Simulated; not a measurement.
# Single-point calculation, with input and output: Ti$_{2}$Al$_{6}$O

- system: Ti$_{2}$Al$_{6}$O (slab, 9 atoms in the cell)
- method: DFT PBE+D3(BJ), scalar-relativistic, plane waves, PAW, PAW set soft_1, no spin polarisation

The structure derives from a Materials Project entry. Figures and captions count atoms from 1; the log counts them from 0 in places.

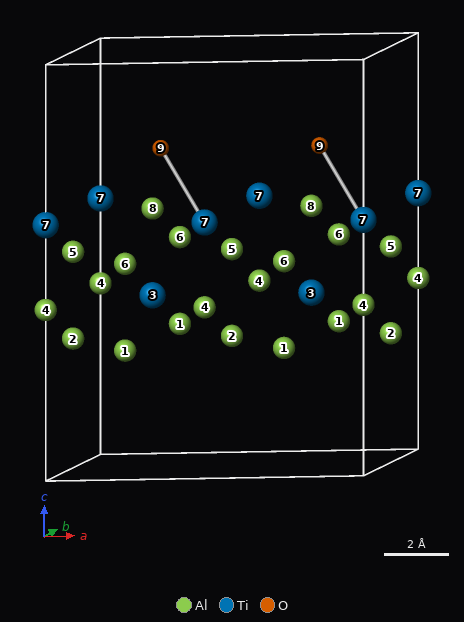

**Figure 1.** The input geometry (ball-and-stick view of the 2 × 1 repeat of the cell, with the vacuum cut short, seen slightly off an axis; bonded neighbours outside the cell are drawn too; atoms are numbered from 1 in the order of the input). An atom can appear more than once, as a periodic image.

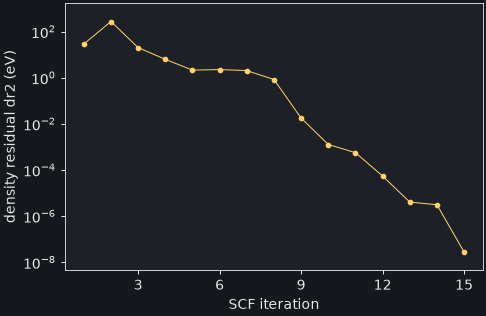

**Figure 2.** Convergence of the self-consistent field: density residual dr2 against the SCF iteration. The residual comes down, with one marked jump up, by a factor of about 9, at step 2.

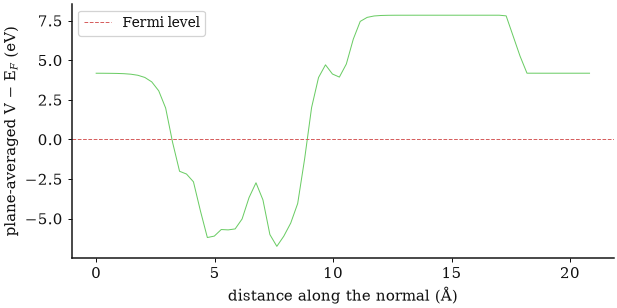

**Figure 3.** Plane average of the electrostatic potential energy of an electron across the cell, from the Fermi level. The vacuum level lies 7.85 eV above the Fermi level on the upper side and 4.18 eV on the lower.

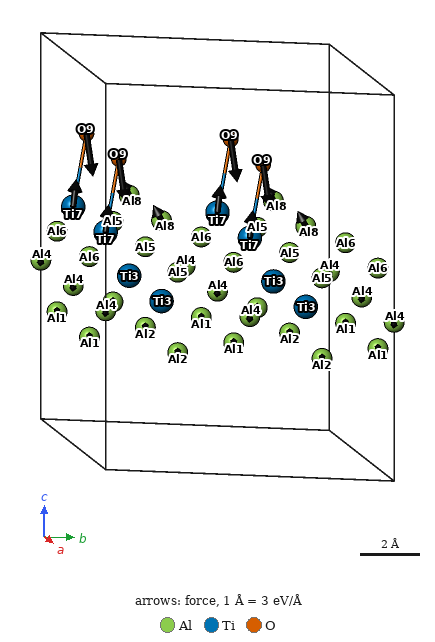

**Figure 4.** Forces on the atoms as black arrows (ball-and-stick view of the 2 × 2 repeat of the cell, with the vacuum cut short, seen slightly off an axis; atoms are numbered from 1 in the order of the input); the smallest are left out. The largest act on O9 (4.45 eV/Å); Ti7 (2.97 eV/Å); Al8 (1.86 eV/Å). The geometry is not a stationary point of this energy.

The input that produced these results follows, with the program's output.

Input file
```yaml
crystal:
  lattice:
    - [5.0241861186, 0.0, 0.0]
    - [2.1588814521, 4.5367033219, 0.0]
    - [0.0, 0.0, 21.118710856]
  atoms:
    - { symbol: Al, position: [0.5, 0.0, 0.1894055005] }
    - { symbol: Al, position: [0.0, 0.5, 0.1894055005] }
    - { symbol: Ti, position: [0.5, 0.5, 0.2529248242] }
    - { symbol: Al, position: [0.0, 0.0, 0.2529248242] }
    - { symbol: Al, position: [0.0, 0.5, 0.3208670846] }
    - { symbol: Al, position: [0.5, 0.0, 0.3208670846] }
    - { symbol: Ti, position: [0.0, 0.0, 0.3814981845] }
    - { symbol: Al, position: [0.5, 0.5, 0.3844321233] }
    - { symbol: O, position: [0.6666666667, 1.1666666667, 0.4886051486] }
basis:
  ecutwfc: 420
kpoints:
  mp_grid: { grid: [6, 6, 1] }
hamiltonian:
  xc: pbe
  pseudopotentials: { kind: paw, paw: { folder: soft_1 } }
  dispersion: d3bj
scf:
  occupations: { method: gaussian, width: 0.1 }
output:
  forces: true
  eigenvalues: true
efield:
  axis: 3
  dipole_correction: true
  ramp_width: 0.04
```

Launch command:
```bash
dft run input.yaml --threads 1 --pin off --max-ram 3072MiB --backend cpu --events-out ev --progress --plain --runs-dir out
```

Log
```
Engine: dft, x86_64-unknown-linux-gnu
Pseudopotentials: kind: paw
Pseudopotential: Al, paw, valence charge 3, recommended cutoff 420 eV (normal), [file]
Pseudopotential: Ti, paw, valence charge 12, recommended cutoff 420 eV (normal), [file]
Pseudopotential: O, paw, valence charge 6, recommended cutoff 420 eV (normal), [file]
Functional definition: PBE
  parameter kappa = 0.804
  parameter beta = 0.06672455060314922
  exchange = pbe_x(kappa = kappa, mu = beta*pi^2/3)
  correlation = pbe_c(beta = beta)
Crystal: 9 atoms, lattice volume = 481.364 Å³
Basis set: ecut = 420 eV, 9393 PW (Γ), exchange–correlation on 72×72×288 points (8 copies of the dense FFT grid, shifted against one another)
Bands: 33, of which v1, the nominal top of the filled ones, is band 24 counted from 1 (23 counted from 0)
Symmetry: 1 space group operations
Space group: P1 (ITA 1), of the structure as read, at distance tolerance 7.8e-5 Å
k-points: 20 of 36 (time reversal used)
Non-local potential: Al, projectors of the file, l = 0: 2, l = 1: 2, l = 2: 1
Non-local potential: Ti, projectors of the file, l = 0: 3, l = 1: 2, l = 2: 3, l = 3: 1
Non-local potential: O, projectors of the file, l = 0: 2, l = 1: 2, l = 2: 1
PAW form: soft (Blöchl's): semilocal exchange-correlation on the pseudo side does not see the compensation charge
PAW one-centre angular grid: Al, 110 points (default); XC on 64 Gauss nodes
PAW one-centre angular grid: Ti, 590 points (default); XC on 64 Gauss nodes
PAW one-centre angular grid: O, 110 points (default); XC on 64 Gauss nodes
Initial density: superposition of atomic densities (neutral atoms: chi_scale 0, normalization atom)
Initial wavefunctions: pseudopotential atomic-orbital guess
Functional: x = pbe(κ = 0.804, μ = 0.2195149727645171), c = pbe(β = 0.06672455060314922)
SCF iter   1: F=—  HF=-8793.207537 eV  |F-HF|=—  |Δ(HF+E_count)|=         —  Δρ=5.12e-2  dr2=2.91e1  ethr=3.10e-3  p=0.000 e·Å  D=2.39e-7 V/Å  ΔV_dip=-0.00 eV  dr2_dipole=4.24e0  V_vac-E_F(+/−)=7.57/7.57 eV  ⟨swp⟩=8.8  Hψ=3600  notcnv=0
efield: sawtooth ramp at fractional position 0.8190 (placed from the atoms, in the widest stretch of the axis that holds none; the zero of the levels goes with the place), width 0.0400; the density the first Hamiltonian is built on has a dipole p = 0.000 e·Å; the dipole correction subtracts the counter field D = 2.39e-7 V/Å, which shifts the + side's vacuum level by -0.00 eV against the − side's; the planar-averaged density in the ramp window peaks in size at 1.0e-6 e/Å³
preconditioner: auto → LDOS  [metal: Δε(μ)=0.069 eV  Ē_g=4.613 eV  σ=0.100 eV  W_gap=0.34  n_scr=62 (ndim 8)  ℏωp=9.3 eV  f_vac=0.555  D(μ)=5.89/eV (n_scr^D=24)  β→1.0]
SCF iter   2: F=—  HF=-8808.178941 eV  |F-HF|=—  |Δ(HF+E_count)|=    1.50e1  Δρ=1.44e-1  dr2=2.75e2  ethr=3.10e-3  p=-0.880 e·Å  D=-3.31e-1 V/Å  ΔV_dip=6.98 eV  dr2_dipole=6.35e1  V_vac-E_F(+/−)=9.54/2.55 eV  ⟨swp⟩=5.7  Hψ=2056  notcnv=0  defer=54  recentre
SCF iter   3: F=—  HF=-8791.002684 eV  |F-HF|=—  |Δ(HF+E_count)|=    1.72e1  Δρ=4.05e-2  dr2=2.03e1  ethr=3.10e-3  p=-0.010 e·Å  D=-3.80e-3 V/Å  ΔV_dip=0.08 eV  dr2_dipole=5.50e0  V_vac-E_F(+/−)=6.44/6.36 eV  ⟨swp⟩=4.0  Hψ=1901  notcnv=0  defer=33
SCF iter   4: F=—  HF=-8789.094810 eV  |F-HF|=—  |Δ(HF+E_count)|=    1.91e0  Δρ=1.71e-2  dr2=6.29e0  ethr=3.10e-3  p=-0.248 e·Å  D=-9.33e-2 V/Å  ΔV_dip=1.97 eV  dr2_dipole=1.81e0  V_vac-E_F(+/−)=6.77/4.80 eV  ⟨swp⟩=2.1  Hψ=1288  notcnv=0  defer=35
SCF iter   5: F=—  HF=-8788.757004 eV  |F-HF|=—  |Δ(HF+E_count)|=   3.38e-1  Δρ=1.71e-2  dr2=2.15e0  ethr=3.10e-3  p=-0.399 e·Å  D=-1.50e-1 V/Å  ΔV_dip=3.17 eV  dr2_dipole=2.56e-1  V_vac-E_F(+/−)=7.59/4.42 eV  ⟨swp⟩=2.1  Hψ=926  notcnv=0  defer=35
SCF iter   6: F=—  HF=-8788.836853 eV  |F-HF|=—  |Δ(HF+E_count)|=   7.98e-2  Δρ=1.87e-2  dr2=2.27e0  ethr=3.10e-3  p=-0.450 e·Å  D=-1.69e-1 V/Å  ΔV_dip=3.57 eV  dr2_dipole=2.58e-1  V_vac-E_F(+/−)=7.65/4.08 eV  ⟨swp⟩=2.0  Hψ=1160  notcnv=0  defer=35
SCF iter   7: F=—  HF=-8788.798588 eV  |F-HF|=—  |Δ(HF+E_count)|=   3.83e-2  Δρ=1.65e-2  dr2=2.05e0  ethr=3.10e-3  p=-0.455 e·Å  D=-1.71e-1 V/Å  ΔV_dip=3.61 eV  dr2_dipole=2.65e-1  V_vac-E_F(+/−)=7.72/4.11 eV  ⟨swp⟩=1.6  Hψ=769  notcnv=0  defer=34
SCF iter   8: F=—  HF=-8788.721619 eV  |F-HF|=—  |Δ(HF+E_count)|=   7.70e-2  Δρ=9.81e-3  dr2=8.40e-1  ethr=3.10e-3  p=-0.456 e·Å  D=-1.71e-1 V/Å  ΔV_dip=3.62 eV  dr2_dipole=1.30e-1  V_vac-E_F(+/−)=7.78/4.16 eV  ⟨swp⟩=1.0  Hψ=625  notcnv=0  defer=34
SCF iter   9: F=—  HF=-8788.687830 eV  |F-HF|=—  |Δ(HF+E_count)|=   3.38e-2  Δρ=1.27e-3  dr2=1.79e-2  ethr=1.75e-3  p=-0.466 e·Å  D=-1.75e-1 V/Å  ΔV_dip=3.70 eV  dr2_dipole=4.78e-3  V_vac-E_F(+/−)=7.87/4.17 eV  ⟨swp⟩=1.1  Hψ=646  notcnv=0  defer=35
SCF iter  10: F=—  HF=-8788.686207 eV  |F-HF|=—  |Δ(HF+E_count)|=   1.62e-3  Δρ=3.23e-4  dr2=1.28e-3  ethr=3.73e-5  p=-0.462 e·Å  D=-1.74e-1 V/Å  ΔV_dip=3.67 eV  dr2_dipole=2.78e-4  V_vac-E_F(+/−)=7.85/4.18 eV  ⟨swp⟩=2.0  Hψ=1121  notcnv=0  defer=35
SCF iter  11: F=—  HF=-8788.686238 eV  |F-HF|=—  |Δ(HF+E_count)|=   3.12e-5  Δρ=2.16e-4  dr2=5.68e-4  ethr=2.66e-6  p=-0.461 e·Å  D=-1.73e-1 V/Å  ΔV_dip=3.66 eV  dr2_dipole=1.08e-4  V_vac-E_F(+/−)=7.85/4.19 eV  ⟨swp⟩=1.4  Hψ=639  notcnv=0  defer=35
SCF iter  12: F=—  HF=-8788.686236 eV  |F-HF|=—  |Δ(HF+E_count)|=   1.55e-6  Δρ=6.56e-5  dr2=5.47e-5  ethr=1.18e-6  p=-0.461 e·Å  D=-1.73e-1 V/Å  ΔV_dip=3.66 eV  dr2_dipole=1.06e-5  V_vac-E_F(+/−)=7.85/4.19 eV  ⟨swp⟩=1.0  Hψ=625  notcnv=0  defer=35
SCF iter  13: F=—  HF=-8788.686421 eV  |F-HF|=—  |Δ(HF+E_count)|=   1.84e-4  Δρ=1.39e-5  dr2=4.09e-6  ethr=1.14e-7  p=-0.461 e·Å  D=-1.73e-1 V/Å  ΔV_dip=3.66 eV  dr2_dipole=1.82e-6  V_vac-E_F(+/−)=7.85/4.19 eV  ⟨swp⟩=2.0  Hψ=792  notcnv=0  defer=35
SCF iter  14: F=—  HF=-8788.686421 eV  |F-HF|=—  |Δ(HF+E_count)|=   6.43e-7  Δρ=1.63e-5  dr2=3.13e-6  ethr=8.52e-9  p=-0.461 e·Å  D=-1.73e-1 V/Å  ΔV_dip=3.66 eV  dr2_dipole=6.67e-7  V_vac-E_F(+/−)=7.85/4.18 eV  ⟨swp⟩=2.0  Hψ=957  notcnv=0  defer=35
SCF iter  15: F=-8788.686421 eV  HF=-8788.686421 eV  |F-HF|=2.99e-8  |Δ(HF+E_count)|=   7.01e-8  Δρ=2.17e-6  dr2=2.80e-8  ethr=2.08e-10  p=-0.461 e·Å  D=-1.73e-1 V/Å  ΔV_dip=3.66 eV  dr2_dipole=5.79e-10  V_vac-E_F(+/−)=7.85/4.18 eV  ⟨swp⟩=17.4  Hψ=3670  notcnv=0
SCF 1 converged in 15 iterations: F = -8788.686421 eV  dr2 = 2.80e-8
  greatest PAW one-centre occupation: 0.999 electrons in one spin orbital (limit 2), on the Ti atom at site 6 (counted from 0), in its partial waves of l = 0
SCF converged after 15 iterations
Free energy (F): -8788.686421 eV
Harris-Foulkes:  -8788.686421 eV  (|F-HF|=2.99e-8)
Internal energy: -8788.644888 eV  (E = F + TS)
E sigma→0 (E₀):  -8788.665655 eV
Entropy (-TS):   -0.041533 eV (-4.615 meV/atom)
Fermi energy:    -1.696375 eV
Dipole field:    D = -0.173453 V/Å  (p = -0.461417 e·Å, saw-weighted, corrected)
Work function:   Φ+ = 7.8480 eV   Φ− = 4.1849 eV
Levels:          The Fermi level and band energies are counted from a zero that moves with the ramp; work functions are not
--- Per-component energies (eV) ---
  E_band       = -815.294894
  E_kinetic    = 846.572736
  E_local      = -17967.698025  (includes V_loc(G=0)·N_el)
  E_nonlocal   = 236.163952
  E_hartree    = 8512.568956
  E_xc         = -520.992931
  E_vxc        = -544.850009  (∫ρ·V_xc dr)
  E_paw        = -5061.128634  (= ΣΔE_a)
  E_vpaw       = -407.941468  (= ΣTr[D̂ρ^β])
  E_aug_tail   = 0.000529  (compensation charges beyond the density's cutoff)
  E_efield     = 0.040017  (sawtooth field / dipole correction)
  E_vefield    = -2.681366  (∫n·V_field dr)
  E_ewald      = 5167.896216
  E_disp       = -2.067705  (pairwise vdW)
  E_smearing   = -0.041533  (= −TS)
  E_closure    = 0.000000  (closes the sum)
  Σ components = -8788.686421   (vs F -8788.686421, Δ=0.00e0)
--- Forces (eV/Å), atoms counted from 1 ---
  atom   1  Al    -0.01666682    -0.00034991     0.51029455
  atom   2  Al     0.02642592     0.00309110     0.52399671
  atom   3  Ti     0.07264326    -0.08494844    -0.17162282
  atom   4  Al     0.02872720    -0.07573165    -0.64793638
  atom   5  Al     0.03456598    -0.00288079    -0.05890573
  atom   6  Al     0.00619434    -0.00514604    -0.18338475
  atom   7  Ti    -1.13079636     0.57528268     2.68264773
  atom   8  Al    -0.04071735    -0.85989628     1.65071784
  atom   9  O      1.01962804     0.45056687    -4.30580452
  max |Σ_I F_I| component: 1.25e-5 eV/Å
--- Band table (eV; the first three rows and the last of 20) ---
  k-point 0: bands = ["-58.6611", "-58.2885", "-35.0038", "-34.9360", "-34.8395", "-34.7162", "-34.5219", "-34.4983", "-16.7723", "-10.7935", "-8.4544", "-5.6355", "-5.0341", "-4.7380", "-3.8684", "-3.8186", "-3.7332", "-2.9976", "-2.8569", "-2.8396", "-2.6928", "-2.2775", "-2.1621", "-1.9586", "-1.8526", "-1.7574", "-1.0622", "-0.2176", "0.1277", "0.2290", "0.4141", "0.5044", "0.7917"]
  k-point 1: bands = ["-58.6610", "-58.2885", "-35.0038", "-34.9361", "-34.8398", "-34.7161", "-34.5221", "-34.4986", "-16.7713", "-10.5933", "-8.2792", "-6.3620", "-5.5373", "-4.6317", "-4.2536", "-3.9756", "-3.3372", "-3.1185", "-2.8850", "-2.5156", "-2.3674", "-2.2809", "-2.1788", "-2.0015", "-1.7354", "-1.7046", "-0.9491", "-0.3839", "-0.0802", "0.0837", "0.3263", "0.5788", "0.8189"]
  k-point 2: bands = ["-58.6610", "-58.2884", "-35.0038", "-34.9364", "-34.8405", "-34.7159", "-34.5225", "-34.4992", "-16.7693", "-10.0058", "-7.9802", "-7.5387", "-5.8903", "-5.1413", "-4.6530", "-4.3447", "-3.3366", "-3.0741", "-2.7066", "-2.3644", "-2.2540", "-2.2259", "-2.0052", "-1.8132", "-1.5847", "-1.2048", "-1.0469", "-0.5154", "-0.1321", "0.0132", "0.1970", "0.6068", "0.8798"]
  k-point 19: bands = ["-58.6610", "-58.2884", "-35.0038", "-34.9368", "-34.8398", "-34.7160", "-34.5234", "-34.4988", "-16.7674", "-9.2268", "-8.3347", "-7.0998", "-6.9489", "-5.7811", "-4.6960", "-3.8739", "-3.7839", "-3.5350", "-2.9646", "-2.3136", "-2.1663", "-2.0760", "-2.0374", "-1.3593", "-1.1846", "-1.0532", "-0.9263", "-0.8918", "-0.6530", "-0.3605", "0.0071", "0.7781", "0.8150"]
```

Summary

```csv
quantity,value
outcome,converged
electrons treated,48
free energy,−8788.6864 eV
"work function, top face",7.85 eV
"work function, bottom face",4.18 eV
Fermi energy,−1.696 eV
gap on the k-point mesh,none (metallic)
work function (upper face),7.85 eV
largest force (length of the vector),4.448 eV/Å
hardware,"1 thread of Intel Xeon @ 2.50GHz (Skylake/Cascade Lake), 189 GiB of memory available, shared host"
wall time,66 s
peak memory,0.67 GiB
```
